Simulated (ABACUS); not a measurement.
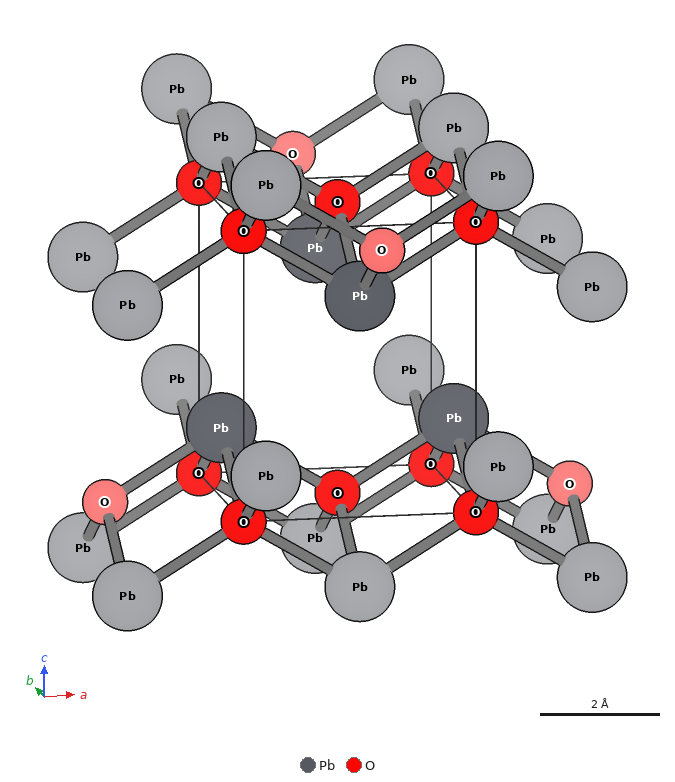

Figure 1. The structure (ball-and-stick view of the cell of the calculation, seen slightly off an axis; neighbours outside the cell are drawn fainter). An atom can appear more than once, as a periodic image. Near neighbours in the periodic cell (some may lie outside the picture): Pb has 4 O at 2.33 Å; O has 4 Pb at 2.33 Å.

## Electronic-structure run, with input and output: PbO (part 1 of 2)

- system: PbO (P4/nmm, 4 atoms in the cell)
- method: Kohn-Sham DFT of a periodic cell, r2SCAN, SG15 ONCV 1.2 PBE, no spin polarisation (ABACUS 3.10.1)

The structure derives from an entry of the Crystallography Open Database.

## Input
```python
"""ABACUS run from a structure file: ASE reads it, the script writes STRU, KPT and INPUT."""
import re
import subprocess
import spglib
from ase import Atoms
from ase.io import read
from ase.units import Bohr

atoms = read("PbO.cif")
cell, frac, numbers = spglib.standardize_cell((atoms.cell[:], atoms.get_scaled_positions(), atoms.numbers), to_primitive=True, symprec=1e-4)
atoms = Atoms(numbers=numbers, cell=cell, scaled_positions=frac, pbc=True)  # the primitive cell
atoms = atoms[(-atoms.numbers).argsort(kind="stable")]  # ABACUS lists atoms element by element
pseudo = {'Pb': 'Pb_ONCV_PBE-1.2.upf', 'O': 'O_ONCV_PBE-1.2.upf'}
orbital = {'Pb': 'Pb_confined-atom_8au_2s2p2d.orb', 'O': 'O_confined-atom_6au_2s2p1d.orb'}
magmoms = None
kmesh = [5, 5, 4]
params = {
    'suffix': 'PbO',
    'calculation': 'scf',
    'basis_type': 'lcao',
    'pseudo_dir': './',
    'orbital_dir': './',
    'symmetry': 1,
    'dft_functional': 'MGGA_X_R2SCAN+MGGA_C_R2SCAN',
    'ecutwfc': 100,
    'pseudo_rcut': 7,
    'nspin': 1,
    'nbands': 30,
    'ks_solver': 'genelpa',
    'smearing_method': 'fd',
    'smearing_sigma': 0.00367493,
    'scf_thr': 1e-07,
    'scf_nmax': 100,
    'mixing_type': 'broyden',
    'mixing_beta': 0.7,
    'cal_force': 1,
    'cal_stress': 1,
    'mixing_tau': 1,
    'out_mul': 1,
    'out_chg': 1,
    'out_pot': 2,
    'out_elf': 1,
}

symbols = atoms.get_chemical_symbols()
elements = list(dict.fromkeys(symbols))
lines = ["ATOMIC_SPECIES"] + [f"{e} {atoms.get_masses()[symbols.index(e)]:.4f} {pseudo[e]}" for e in elements]
if orbital:
    lines += ["", "NUMERICAL_ORBITAL"] + [orbital[e] for e in elements]
lines += ["", "LATTICE_CONSTANT", f"{1 / Bohr:.10f}", "", "LATTICE_VECTORS"]
lines += [" ".join(f"{x:.10f}" for x in v) for v in atoms.cell]
lines += ["", "ATOMIC_POSITIONS", "Direct"]
for e in elements:
    lines += ["", e, "0.0", str(symbols.count(e))]
    for i, p in enumerate(atoms.get_scaled_positions(wrap=False)):
        if symbols[i] == e:
            mag = "" if magmoms is None else " mag " + " ".join(str(x) for x in (magmoms[i] if isinstance(magmoms[i], list) else [magmoms[i]]))
            lines.append(" ".join(f"{x:.10f}" for x in p) + " 1 1 1" + mag)
open("STRU", "w").write("\n".join(lines) + "\n")
open("KPT", "w").write("K_POINTS\n0\nGamma\n%d %d %d 0 0 0\n" % tuple(kmesh))
open("INPUT", "w").write("INPUT_PARAMETERS\n" + "".join(f"{k:<20s}{v}\n" for k, v in params.items()))

done = subprocess.run(['mpirun', '-np', '4', 'abacus'])
if done.returncode:
    raise SystemExit(done.returncode)
log = open("OUT.PbO/running_scf.log").read()
print("final energy (eV):", re.findall(r"FINAL_ETOT_IS (\S+)", log))
```

## File PbO.cif
```
data_PbO
_cell_length_a 3.99000000
_cell_length_b 3.99000000
_cell_length_c 5.01000000
_cell_angle_alpha 90.00000000
_cell_angle_beta 90.00000000
_cell_angle_gamma 90.00000000
_space_group_name_H-M_alt 'P4/nmm'
_space_group_name_Hall 'P 4ab 2ab -1ab'
_space_group_IT_number 129
loop_
_space_group_symop_operation_xyz
'x,y,z'
'-y+1/2,x+1/2,z'
'-x,-y,z'
'y+1/2,-x+1/2,z'
'x+1/2,-y+1/2,-z'
'-y,-x,-z'
'-x+1/2,y+1/2,-z'
'y,x,-z'
'-x+1/2,-y+1/2,-z'
'y,-x,-z'
'x+1/2,y+1/2,-z'
'-y,x,-z'
'-x,y,z'
'y+1/2,x+1/2,z'
'x,-y,z'
'-y+1/2,-x+1/2,z'
loop_
_atom_site_label
_atom_site_type_symbol
_atom_site_symmetry_multiplicity
_atom_site_Wyckoff_symbol
_atom_site_fract_x
_atom_site_fract_y
_atom_site_fract_z
_atom_site_occupancy
Pb1 Pb 2 c 0.5000000000 0.0000000000 0.7600000000 1
O1 O 2 a 0.5000000000 0.5000000000 0.0000000000 1
```

## File INPUT
```
INPUT_PARAMETERS
suffix              PbO
calculation         scf
basis_type          lcao
pseudo_dir          ./
orbital_dir         ./
symmetry            1
dft_functional      MGGA_X_R2SCAN+MGGA_C_R2SCAN
ecutwfc             100
pseudo_rcut         7
nspin               1
nbands              30
ks_solver           genelpa
smearing_method     fd
smearing_sigma      0.00367493
scf_thr             1e-07
scf_nmax            100
mixing_type         broyden
mixing_beta         0.7
cal_force           1
cal_stress          1
mixing_tau          1
out_mul             1
out_chg             1
out_pot             2
out_elf             1
```

## File STRU
```
ATOMIC_SPECIES
Pb 207.2000 Pb_ONCV_PBE-1.2.upf
O 15.9990 O_ONCV_PBE-1.2.upf

NUMERICAL_ORBITAL
Pb_confined-atom_8au_2s2p2d.orb
O_confined-atom_6au_2s2p1d.orb

LATTICE_CONSTANT
1.8897261258

LATTICE_VECTORS
3.9900000000 0.0000000000 0.0000000000
0.0000000000 3.9900000000 0.0000000000
0.0000000000 0.0000000000 5.0100000000

ATOMIC_POSITIONS
Direct

Pb
0.0
2
0.5000000000 0.0000000000 0.7600000000 1 1 1
0.0000000000 0.5000000000 0.2400000000 1 1 1

O
0.0
2
0.5000000000 0.5000000000 0.0000000000 1 1 1
0.0000000000 0.0000000000 0.0000000000 1 1 1
```

## File KPT
```
K_POINTS
0
Gamma
5 5 4 0 0 0
```

Command:
```bash
OMP_NUM_THREADS=1 python run_abacus.py > log
```

## Output
```
ABACUS v3.10.1

               Atomic-orbital Based Ab-initio Computation at UStc

 ------------------------------------------------------------------------------------

 READING GENERAL INFORMATION
                           global_out_dir = OUT.PbO/
                           global_in_card = INPUT
                               pseudo_dir = ./
                              orbital_dir = ./
                                    DSIZE = 4
                                    GSIZE = 1

 READING UNITCELL INFORMATION
                                    ntype = 2
                  lattice constant (Bohr) = 1.88973
              lattice constant (Angstrom) = 1

 READING ATOM TYPE 1
                               atom label = Pb
                      L=0, number of zeta = 2
                      L=1, number of zeta = 2
                      L=2, number of zeta = 2
             number of atom for this type = 2

 READING ATOM TYPE 2
                               atom label = O
                      L=0, number of zeta = 2
                      L=1, number of zeta = 2
                      L=2, number of zeta = 1
             number of atom for this type = 2

                        TOTAL ATOM NUMBER = 4
DIRECT COORDINATES
    atom                   x                   y                   z     mag                  vx                  vy                  vz
taud_Pb1            0.5000000000        0.0000000000        0.7600000000  0.0000        0.0000000000        0.0000000000        0.0000000000
taud_Pb2            0.0000000000        0.5000000000        0.2400000000  0.0000        0.0000000000        0.0000000000        0.0000000000
taud_O1            0.5000000000        0.5000000000        0.0000000000  0.0000        0.0000000000        0.0000000000        0.0000000000
taud_O2            0.0000000000        0.0000000000        0.0000000000  0.0000        0.0000000000        0.0000000000        0.0000000000

                          Volume (Bohr^3) = 538.245
                             Volume (A^3) = 79.7596

 Lattice vectors: (Cartesian coordinate: in unit of a_0)
                +3.99                  +0                  +0
                   +0               +3.99                  +0
                   +0                  +0               +5.01
 Reciprocal vectors: (Cartesian coordinate: in unit of 2 pi/a_0)
            +0.250627                  -0                  +0
                   -0           +0.250627                  -0
                   +0                  -0           +0.199601
 The esolver type has been set to : ksdft_lcao

                PAO radial cut off (Bohr) = 7

 Read in pseudopotential file is Pb_ONCV_PBE-1.2.upf
                     pseudopotential type = NC
          exchange-correlation functional = PBE
                 nonlocal core correction = 0
                        valence electrons = 14
                                     lmax = 3
                           number of zeta = 0
                     number of projectors = 8
                           L of projector = 0
                           L of projector = 0
                           L of projector = 1
                           L of projector = 1
                           L of projector = 2
                           L of projector = 2
                           L of projector = 3
                           L of projector = 3
 XC functional updated to : MGGA_X_R2SCAN+MGGA_C_R2SCAN
          exchange-correlation functional = MGGA_X_R2SCAN+MGGA_C_R2SCAN
                PAO radial cut off (Bohr) = 7

 Read in pseudopotential file is O_ONCV_PBE-1.2.upf
                     pseudopotential type = NC
          exchange-correlation functional = PBE
                 nonlocal core correction = 0
                        valence electrons = 6
                                     lmax = 1
                           number of zeta = 0
                     number of projectors = 4
                           L of projector = 0
                           L of projector = 0
                           L of projector = 1
                           L of projector = 1
 XC functional updated to : MGGA_X_R2SCAN+MGGA_C_R2SCAN
          exchange-correlation functional = MGGA_X_R2SCAN+MGGA_C_R2SCAN
     initial pseudo atomic orbital number = 0

 SETUP THE ELECTRONS NUMBER
            electron number of element Pb = 14
      total electron number of element Pb = 28
             electron number of element O = 6
       total electron number of element O = 12
            AUTOSET number of electrons:  = 40
                           occupied bands = 20
                                   NLOCAL = 62
                                   NBANDS = 30
                                   NBANDS = 30
                                   NLOCAL = 62

%%%%%%%%%%%%%%%%%%%%%%%%%%%%%%%%%%%%%%%%%%%%%%%%%%%%%%%%%%%%%%%%%%%%%%%%%%%%%%%%%%%%%%%%%%%%%%%%%%%%%%%%%%
 Warning: the number of valence electrons in pseudopotential > 4 for Pb: [Xe] 4f14 5d10 6s2 6p2
 Pseudopotentials with additional electrons can yield (more) accurate outcomes, but may be less efficient.
 If you're confident that your chosen pseudopotential is appropriate, you can safely ignore this warning.
%%%%%%%%%%%%%%%%%%%%%%%%%%%%%%%%%%%%%%%%%%%%%%%%%%%%%%%%%%%%%%%%%%%%%%%%%%%%%%%%%%%%%%%%%%%%%%%%%%%%%%%%%%

 SETUP THE PLANE WAVE BASIS
 energy cutoff for charge/potential (unit:Ry) = 400
            fft grid for charge/potential = [ 50, 50, 64 ]
                        fft grid division = [ 5, 5, 4 ]
        big fft grid for charge/potential = [ 10, 10, 16 ]
                                     nbxx = 400
                                     nrxx = 40000

 SETUP PLANE WAVES FOR CHARGE/POTENTIAL
                    number of plane waves = 72685
                         number of sticks = 1793

 PARALLEL PW FOR CHARGE/POTENTIAL
     PROC   COLUMNS(POT)             PW
        1            448          18170
        2            448          18170
        3            449          18171
        4            448          18174
 --------------- sum -------------------
        4           1793          72685
                            number of |g| = 3650
                                  max |g| = 36.1807
                                  min |g| = 0.0628137

----------- Double Check Mixing Parameters Begin ------------
mixing_type: broyden
mixing_beta: 0.7
mixing_gg0: 1
mixing_gg0_min: 0.1
mixing_ndim: 8
----------- Double Check Mixing Parameters End ------------

 LATTICE VECTORS: (CARTESIAN COORDINATE: IN UNIT OF A0)
                +3.99                  +0                  +0
                   +0               +3.99                  +0
                   +0                  +0               +5.01
                       right hand lattice = 1
                                   NORM_A = 3.99
                                   NORM_B = 3.99
                                   NORM_C = 5.01
                           ALPHA (DEGREE) = 90
                           BETA  (DEGREE) = 90
                           GAMMA (DEGREE) = 90

 The lattice vectors have been changed (STRU_SIMPLE.cif)

(for optimal symmetric configuration:)
                             BRAVAIS TYPE = 5
                     BRAVAIS LATTICE NAME = 05. Tetrogonal P (simple)
                                    ibrav = 5
                                    IBRAV = 5
                                  BRAVAIS = SIMPLE TETROGONAL CELL
                       LATTICE CONSTANT A = 3.99
                                C/A RATIO = 1.25564
Original cell was already a primitive cell.
                        ROTATION MATRICES = 16
              PURE POINT GROUP OPERATIONS = 8
                   SPACE GROUP OPERATIONS = 16
                                       C2 = 3
                                       C3 = 0
                                       C4 = 0
                                       C6 = 0
                                       S1 = 2
                                       S3 = 0
                                       S4 = 2
                                       S6 = 0
                              POINT GROUP = D_2d
               POINT GROUP IN SPACE GROUP = D_4h

 SETUP K-POINTS
                                    nspin = 1
                   Input type of k points = Monkhorst-Pack(Gamma)
                                   nkstot = 100
                       right hand lattice = 1
(for reciprocal lattice: )
                             BRAVAIS TYPE = 5
                     BRAVAIS LATTICE NAME = 05. Tetrogonal P (simple)
                                    ibrav = 5
                       right hand lattice = 1
(for k-lattice: )
                             BRAVAIS TYPE = 5
                     BRAVAIS LATTICE NAME = 05. Tetrogonal P (simple)
                                    ibrav = 5
                       right hand lattice = 1
                        ROTATION MATRICES = 16
                               nkstot_ibz = 18
K-POINTS REDUCTION ACCORDING TO SYMMETRY
     IBZ    DIRECT_X    DIRECT_Y    DIRECT_Z  WEIGHT  ibz2bz
       1  0.00000000  0.00000000  0.00000000  0.0100       0
       2  0.20000000  0.00000000  0.00000000  0.0400       1
       3  0.40000000  0.00000000  0.00000000  0.0400       2
       4  0.20000000  0.20000000  0.00000000  0.0400       6
       5  0.40000000  0.20000000  0.00000000  0.0800       7
       6  0.40000000  0.40000000  0.00000000  0.0400      12
       7  0.00000000  0.00000000  0.25000000  0.0200      25
       8  0.20000000  0.00000000  0.25000000  0.0800      26
       9  0.40000000  0.00000000  0.25000000  0.0800      27
      10  0.20000000  0.20000000  0.25000000  0.0800      31
      11  0.40000000  0.20000000  0.25000000  0.1600      32
      12  0.40000000  0.40000000  0.25000000  0.0800      37
      13  0.00000000  0.00000000  0.50000000  0.0100      50
      14  0.20000000  0.00000000  0.50000000  0.0400      51
      15  0.40000000  0.00000000  0.50000000  0.0400      52
      16  0.20000000  0.20000000  0.50000000  0.0400      56
      17  0.40000000  0.20000000  0.50000000  0.0800      57
      18  0.40000000  0.40000000  0.50000000  0.0400      62

                               nkstot now = 18
[... K-POINTS DIRECT COORDINATES: 18 rows ...]

           k-point number in this process = 18
       minimum distributed K point number = 18
[... stars of the k points ...]

[... K-POINTS CARTESIAN COORDINATES: 18 rows ...]

[... K-POINTS DIRECT COORDINATES: 18 rows ...]

 SETUP PLANE WAVES FOR WAVE FUNCTIONS
     energy cutoff for wavefunc (unit:Ry) = 100
              fft grid for wave functions = [ 50, 50, 64 ]
                    number of plane waves = 10791
                         number of sticks = 505

 PARALLEL PW FOR WAVE FUNCTIONS
     PROC   COLUMNS(POT)             PW
        1            126           2698
        2            127           2699
        3            126           2698
        4            126           2696
 --------------- sum -------------------
        4            505          10791

 SET NONLOCAL PSEUDOPOTENTIAL PROJECTORS
 SET NONLOCAL PSEUDOPOTENTIAL PROJECTORS
 max number of nonlocal projetors among all species is 8

 -------------------------------------------
 SELF-CONSISTENT
 -------------------------------------------

 SETUP SEARCHING RADIUS FOR PROGRAM TO SEARCH ADJACENT ATOMS
                  longest orb rcut (Bohr) = 8
   longest nonlocal projector rcut (Bohr) = 3.68
                     search radius (Bohr) = 23.4
              searching radius is (Bohr)) = 23.4
         searching radius unit is (Bohr)) = 1.89
                         PeriodicBoundary = 1
                        Radius(unit:lat0) = 12.4
                                   glayer = [ 5, 5, 4 ]
                             glayer_minus = [ 4, 4, 3 ]

Find the coordinate range of the input atom(unit:lat0).
                                  min_tau = [ -16, -16, -15 ]
                                  max_tau = [ 18, 18, 18.8 ]
                                BoxNumber = [ 9, 9, 7 ]
```
